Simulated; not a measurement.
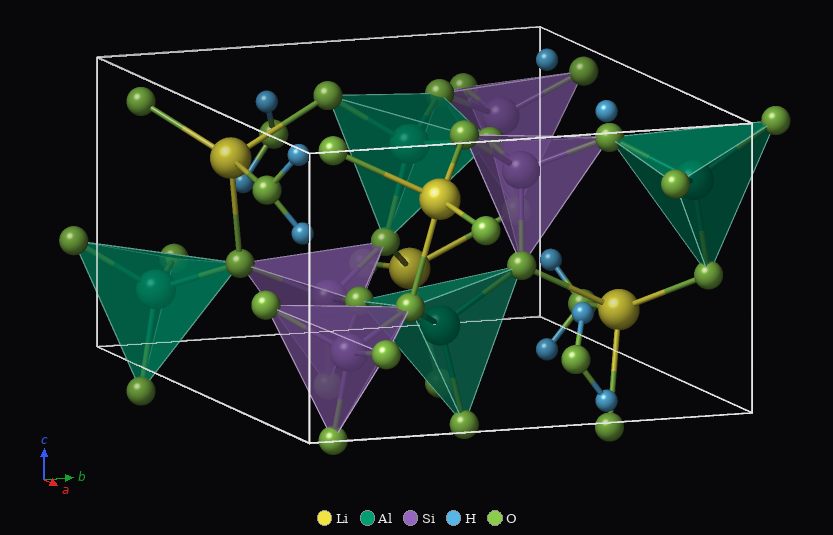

Structure drawing (polyhedral), viewed slightly off an axis. The frame is the conventional unit cell; atoms at its boundary are shown with their periodic copies. Some neighbours outside the box are added.

Cell constants: a = 10.11 Å, b = 8.18 Å, c = 5.07 Å, α = 90.00°, β = 90.00°, γ = 90.00°.

Pairs joined by sticks: Al–O up to 2.23 Å, H–O up to 1.27 Å, Li–O up to 2.52 Å, O–Si up to 2.05 Å (cut-off distances).

The composition is LiAlSiH2O5.

### What is the coordination of Li?

Each Li has four O at about 2.0 to 2.1 Å.

### Is the bonded network molecular, chain-like, layered or three-dimensional?

The bonds build a three-dimensional framework.

### Identify the polyhedra and their connectivity.

The polyhedra are AlO4 tetrahedra and SiO4 tetrahedra; they share corners.

The starting point was a structure listed in the Materials Project. Earlier steps of the study may have refined or changed the cell and positions. It went into a calculation with the program.

At this level of theory the cell isn't at rest (stretched, at -5 GPa and force components up to 0.6 eV/Å), so its distances can differ from those at equilibrium, the more so the softer the solid.

Timing: the run behind this (40 atoms in its input) took 3.1 min (wall time) on one thread of Arm Neoverse V2. The command was `dft run input.yaml --threads 1 --pin off --max-ram 2560MiB --backend cpu --events-out ev --progress --plain --runs-dir out`. The host was shared with other jobs. The program was a development build.
